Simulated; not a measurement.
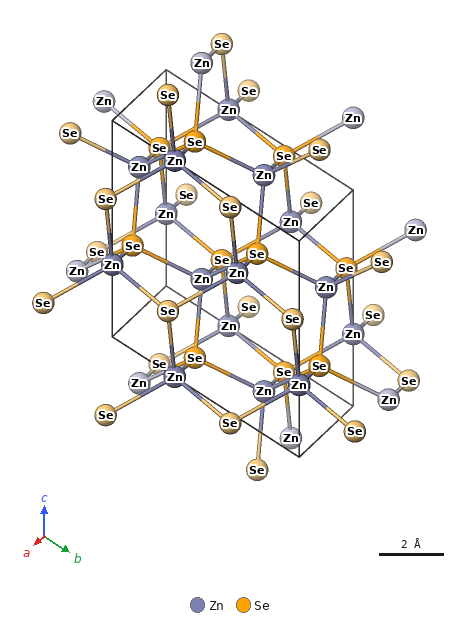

Fig. 1: The input geometry (ball-and-stick view of the cell of the calculation, seen slightly off an axis; neighbours outside the cell are drawn fainter). An atom can appear more than once, as a periodic image.

## Run report: ZnSe, single-point calculation

- system: ZnSe (12 atoms in the cell)
- method: DFT PBE, scalar-relativistic, plane waves, PAW, no spin polarisation

The structure derives from a Materials Project entry. It belongs to a series of runs on one base structure; here: band edges sought over the zone.

### Input file
```yaml
crystal:
  lattice:
    - [0.0, 0.0, -6.6473630437]
    - [-6.0730473333, -3.5062755127, 0.0]
    - [0.0, 7.0125510253, 0.0]
  atoms:
    - { symbol: Zn, position: [0.4969165246, 0.3333333333, 0.3333333333] }
    - { symbol: Zn, position: [0.4969165246, 0.6666666667, 0.0] }
    - { symbol: Zn, position: [0.4969165246, 1.0, 0.6666666667] }
    - { symbol: Zn, position: [0.9969165246, 0.6666666667, 0.6666666667] }
    - { symbol: Zn, position: [0.9969165246, 0.0, 0.3333333333] }
    - { symbol: Zn, position: [0.9969165246, 0.3333333333, 0.0] }
    - { symbol: Se, position: [0.1227734754, 0.3333333333, 0.3333333333] }
    - { symbol: Se, position: [0.1227734754, 0.6666666667, 0.0] }
    - { symbol: Se, position: [0.1227734754, 1.0, 0.6666666667] }
    - { symbol: Se, position: [0.6227734754, 0.6666666667, 0.6666666667] }
    - { symbol: Se, position: [0.6227734754, 0.0, 0.3333333333] }
    - { symbol: Se, position: [0.6227734754, 0.3333333333, 0.0] }
basis:
  ecutwfc: 420
kpoints:
  mp_grid: { grid: [6, 6, 6] }
  band_path: { path: [VBM, CBM], npoints: 2 }
hamiltonian:
  xc: pbe
scf:
  occupations: { method: gaussian, width: 0.02 }
output:
  forces: true
  stress: true
  eigenvalues: true
checkpoint:
  read: start.run
  write: ck
  compress: false
  write_wavefunctions: false
  write_every: 100000
```

Launch command:
```bash
dft run input.yaml --threads 2 --pin off --max-ram 5120MiB --backend cpu --events-out ev --progress --plain --runs-dir out
```

### The program's output
```
Engine: dft, x86_64-unknown-linux-gnu
Pseudopotentials: kind: paw
Pseudopotential: Zn, paw, valence charge 12, recommended cutoff 420 eV (normal), Zn.paw
Pseudopotential: Se, paw, valence charge 16, recommended cutoff 420 eV (normal), Se.paw
Functional definition: PBE
  parameter kappa = 0.804
  parameter beta = 0.06672455060314922
  exchange = pbe_x(kappa = kappa, mu = beta*pi^2/3)
  correlation = pbe_c(beta = beta)
Crystal: 12 atoms, lattice volume = 283.095 Å³
Basis set: ecut = 420 eV, 5477 PW (Γ), exchange–correlation on 90×96×96 points (8 copies of the dense FFT grid, shifted against one another)
Bands: 101, of which v1, the nominal top of the filled ones, is band 84 counted from 1 (83 counted from 0)
Symmetry: 36 space group operations
Space group: P63mc (ITA 186), of the structure as read, at distance tolerance 6.6e-5 Å
k-points: 28 of 216 (time reversal used)
Non-local potential: Zn, projectors of the file, l = 0: 2, l = 1: 2, l = 2: 3, l = 3: 1
Non-local potential: Se, projectors of the file, l = 0: 2, l = 1: 2, l = 2: 3, l = 3: 1
PAW form: soft (Blöchl's): semilocal exchange-correlation on the pseudo side does not see the compensation charge
PAW one-centre angular grid: Zn, 590 points (default); XC on 64 Gauss nodes
PAW one-centre angular grid: Se, 590 points (default); XC on 64 Gauss nodes
Initial density: read from a saved state, or passed on in memory by an earlier SCF of this step, an earlier step, the calling program or the single point that the run made first
Initial wavefunctions: pseudopotential atomic-orbital guess
Functional: x = pbe(κ = 0.804, μ = 0.2195149727645171), c = pbe(β = 0.06672455060314922)
iter 1 solved again at ethr=3.98e-8 eV; its pass at ethr=3.10e-3 eV (dr2=6.68e-5 eV) is discarded
SCF iter   1: F=—  HF=-52737.167675 eV  |F-HF|=—  |Δ(HF+E_count)|=         —  Δρ=4.17e-7  dr2=5.18e-10  ethr=3.98e-8  ⟨swp⟩=3.1  Hψ=19755  notcnv=0
eigensolver tolerance schedule: the retry pair's looser diagonalisation over-reported the residual by 128991.57 of it (diagonalisation noise at an unbounded share of the residual, at the tolerance the schedule requests for it); recorded, not acted on — ethr = c·dr2/N_el stays at c = 1.0e-1
preconditioner: auto → Resta (q_TF=auto, 2.501 Å⁻¹)  ε∞=5.5  [insulator: Δε(μ)=1.187 eV  Ē_g=10.819 eV  σ=0.020 eV  W_gap=1.00  n_scr=70 (ndim 8)  ℏωp=22.9 eV  f_vac=0.122  D(μ)=0.00/eV (n_scr^D=0)  ε∞_Penn≈5.5]
SCF iter   2: F=-52737.167675 eV  HF=-52737.167675 eV  |F-HF|=3.64e-11  |Δ(HF+E_count)|=  6.40e-10  Δρ=1.94e-7  dr2=1.14e-10  ethr=1.00e-12  ⟨swp⟩=6.4  Hψ=10408  notcnv=0
SCF 1 converged in 2 iterations: F = -52737.167675 eV  dr2 = 1.14e-10
  greatest PAW one-centre occupation: 1.000 electrons in one spin orbital (limit 2), on the Se atom at site 8 (counted from 0), in its partial waves of l = 2
NSCF: frozen V_eff on 28 k-points
NSCF: frozen V_eff on 28 k-points
NSCF: frozen V_eff on 28 k-points
NSCF: frozen V_eff on 4 k-points
NSCF: frozen V_eff on 3 k-points
NSCF: frozen V_eff on 3 k-points
NSCF: frozen V_eff on 3 k-points
NSCF: frozen V_eff on 3 k-points
NSCF: frozen V_eff on 3 k-points
NSCF: frozen V_eff on 3 k-points
SCF converged after 2 iterations
Free energy (F): -52737.167675 eV
Harris-Foulkes:  -52737.167675 eV  (|F-HF|=3.64e-11)
Internal energy: -52737.167675 eV  (E = F + TS)
E sigma→0 (E₀):  -52737.167675 eV
Fermi energy:    6.913943 eV
--- Per-component energies (eV) ---
  E_band       = -2353.145759
  E_kinetic    = 1495.999710
  E_local      = -26713.243303  (includes V_loc(G=0)·N_el)
  E_nonlocal   = 112.484838
  E_hartree    = 12361.707374
  E_xc         = -1446.052518
  E_vxc        = -897.777149  (∫ρ·V_xc dr)
  E_paw        = -22439.003155  (= ΣΔE_a)
  E_vpaw       = -1074.019602  (= ΣTr[D̂ρ^β])
  E_aug_tail   = -0.005508  (compensation charges beyond the density's cutoff)
  E_ewald      = -16109.055112
  E_smearing   = -0.000000  (= −TS)
  E_closure    = -0.000000  (closes the sum)
  Σ components = -52737.167675   (vs F -52737.167675, Δ=0.00e0)
--- Forces (eV/Å), atoms counted from 1 ---
  atom   1  Zn    -0.00000000    -0.00000000    -0.00551267
  atom   2  Zn    -0.00000000    -0.00000000    -0.00551267
  atom   3  Zn    -0.00000000    -0.00000000    -0.00551267
  atom   4  Zn     0.00000000     0.00000000    -0.00551267
  atom   5  Zn     0.00000000     0.00000000    -0.00551267
  atom   6  Zn     0.00000000     0.00000000    -0.00551267
  atom   7  Se    -0.00000000    -0.00000000     0.00551282
  atom   8  Se    -0.00000000    -0.00000000     0.00551282
  atom   9  Se    -0.00000000    -0.00000000     0.00551282
  atom  10  Se     0.00000000     0.00000000     0.00551282
  atom  11  Se     0.00000000     0.00000000     0.00551282
  atom  12  Se     0.00000000     0.00000000     0.00551282
  max |Σ_I F_I| component: 9.14e-7 eV/Å
--- Stress (GPa, compression-positive) ---
       -0.051353      -0.000000       0.000000
       -0.000000      -0.051353      -0.000000
        0.000000      -0.000000      -0.005917
  P = ⅓ Tr σ = -0.0362 GPa (-0.362 kbar)
--- Band table (eV; the first three rows and the last of 28) ---
  k-point 0: bands = ["-40.4795", "-40.4794", "-40.4793", "-40.4793", "-40.4793", "-40.4793", "-40.4777", "-40.4777", "-40.4777", "-40.4777", "-40.4776", "-40.4776", "-40.4776", "-40.4776", "-40.4776", "-40.4776", "-40.4775", "-40.4775", "-40.4739", "-40.4739", "-40.4739", "-40.4739", "-40.4739", "-40.4739", "-40.4738", "-40.4738", "-40.4738", "-40.4738", "-40.4738", "-40.4738", "-6.7472", "-6.0174", "-5.8308", "-5.8308", "-5.8308", "-5.8308", "-0.1158", "-0.1066", "-0.1066", "-0.0810", "-0.0810", "-0.0466", "-0.0466", "0.0444", "0.0444", "0.0444", "0.0444", "0.1139", "0.1139", "0.1760", "0.1760", "0.1760", "0.1760", "0.1960", "0.1960", "0.1999", "0.1999", "0.2208", "0.2208", "0.2422", "0.2422", "0.3627", "0.4084", "0.4084", "0.4084", "0.4084", "1.2847", "2.0284", "2.0284", "2.0284", "2.0284", "2.7957", "2.7957", "4.1239", "4.1239", "4.1239", "4.1239", "4.3342", "4.3342", "5.4740", "5.4740", "6.2380", "6.3203", "6.3203", "7.5073", "8.6110", "10.3105", "10.3105", "11.5883", "11.5883", "11.5883", "11.5883", "12.0340", "12.0340", "12.3043", "13.4163", "13.4163", "13.8803", "13.8803", "13.9607", "13.9607"]
  k-point 1: bands = ["-40.4795", "-40.4794", "-40.4793", "-40.4793", "-40.4793", "-40.4793", "-40.4777", "-40.4777", "-40.4777", "-40.4777", "-40.4776", "-40.4776", "-40.4776", "-40.4776", "-40.4776", "-40.4776", "-40.4775", "-40.4775", "-40.4739", "-40.4739", "-40.4739", "-40.4739", "-40.4739", "-40.4739", "-40.4739", "-40.4739", "-40.4738", "-40.4738", "-40.4738", "-40.4738", "-6.6968", "-5.9892", "-5.9480", "-5.9189", "-5.7799", "-5.7708", "-0.1103", "-0.1020", "-0.0982", "-0.0771", "-0.0766", "-0.0405", "-0.0342", "0.0050", "0.0103", "0.0634", "0.0720", "0.1050", "0.1102", "0.1401", "0.1524", "0.1758", "0.1815", "0.1912", "0.1952", "0.1990", "0.2014", "0.2097", "0.2245", "0.2283", "0.2439", "0.3186", "0.3620", "0.3745", "0.4295", "0.4745", "1.3562", "1.7856", "1.8186", "2.1967", "2.2795", "3.0534", "3.0811", "3.6834", "3.8088", "4.4663", "4.5304", "4.5762", "4.5867", "4.9650", "5.2960", "5.6065", "6.1635", "6.2329", "8.2013", "9.1232", "10.4917", "10.5038", "11.1135", "11.1399", "11.2333", "11.5819", "11.7440", "12.1951", "12.4708", "12.9340", "13.1008", "13.2051", "13.2447", "13.4589", "13.6964"]
  k-point 2: bands = ["-40.4794", "-40.4794", "-40.4794", "-40.4793", "-40.4793", "-40.4793", "-40.4777", "-40.4777", "-40.4777", "-40.4777", "-40.4776", "-40.4776", "-40.4776", "-40.4776", "-40.4776", "-40.4775", "-40.4775", "-40.4775", "-40.4739", "-40.4739", "-40.4739", "-40.4739", "-40.4739", "-40.4739", "-40.4739", "-40.4738", "-40.4738", "-40.4738", "-40.4738", "-40.4737", "-6.5554", "-6.1327", "-5.9930", "-5.9160", "-5.7702", "-5.7684", "-0.0971", "-0.0810", "-0.0803", "-0.0702", "-0.0699", "-0.0284", "-0.0246", "-0.0204", "0.0013", "0.0407", "0.0499", "0.0841", "0.0967", "0.1004", "0.1009", "0.1539", "0.1691", "0.1804", "0.1854", "0.1932", "0.1994", "0.2074", "0.2261", "0.2479", "0.2489", "0.2701", "0.3451", "0.3991", "0.3999", "0.4811", "1.5433", "1.6077", "1.7746", "2.2244", "2.7404", "3.2694", "3.3402", "3.6963", "3.9704", "4.0826", "4.4161", "4.6607", "4.9760", "5.0139", "5.0927", "5.1429", "5.9325", "5.9468", "9.1125", "9.9788", "10.0326", "10.2593", "10.5454", "10.9362", "11.0034", "11.2325", "11.4051", "12.0234", "12.3094", "12.7203", "12.7851", "13.0740", "13.1080", "13.1270", "13.6488"]
  k-point 27: bands = ["-40.4794", "-40.4794", "-40.4794", "-40.4794", "-40.4794", "-40.4794", "-40.4777", "-40.4777", "-40.4777", "-40.4777", "-40.4777", "-40.4777", "-40.4776", "-40.4776", "-40.4776", "-40.4776", "-40.4776", "-40.4776", "-40.4739", "-40.4739", "-40.4739", "-40.4739", "-40.4739", "-40.4739", "-40.4738", "-40.4738", "-40.4738", "-40.4738", "-40.4738", "-40.4738", "-6.0319", "-6.0319", "-6.0319", "-6.0319", "-6.0319", "-6.0319", "-0.0687", "-0.0687", "-0.0687", "-0.0687", "-0.0687", "-0.0687", "0.0058", "0.0058", "0.0058", "0.0058", "0.0058", "0.0058", "0.0610", "0.0610", "0.0610", "0.0610", "0.0610", "0.0610", "0.2327", "0.2327", "0.2327", "0.2327", "0.2327", "0.2327", "0.2621", "0.2621", "0.2621", "0.2621", "0.2621", "0.2621", "2.2263", "2.2263", "2.2263", "2.2263", "2.2263", "2.2263", "4.6547", "4.6547", "4.6547", "4.6547", "4.6547", "4.6547", "5.0429", "5.0429", "5.0429", "5.0429", "5.0429", "5.0429", "9.5767", "9.5767", "9.5767", "9.5767", "9.5767", "9.5767", "11.3716", "11.3716", "11.3716", "11.3716", "11.3716", "11.3716", "14.2608", "14.2608", "14.2608", "14.2608", "14.2608"]
```

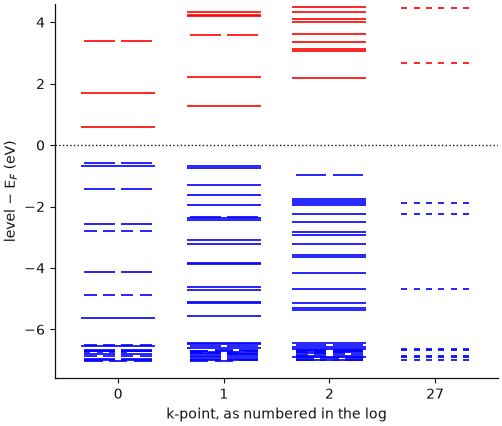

Fig. 2: Kohn–Sham levels near the Fermi level (dotted) at the few k-points that the log prints; levels within 0.02 eV of each other stand side by side. Among these points the highest filled and lowest empty levels are 1.19 eV apart, which is the gap on the mesh.

### Summary

| quantity | value |
| --- | --- |
| outcome | converged |
| space group (tolerance 0.01 Å) | P6₃mc (186) |
| electrons treated | 168 |
| free energy | −52737.1677 eV |
| Fermi energy | 6.914 eV |
| gap on the k-point mesh | 1.19 eV |
| gap on the band path | 1.19 eV |
| pressure | −0.04 GPa |
| largest force (length of the vector) | 0.006 eV/Å |
| hardware | 2 threads of AMD EPYC (Zen 3), 32 GiB of memory available, shared host |
| wall time | 96 s (CPU time 3.2 min) |
| peak memory | 1 GiB |
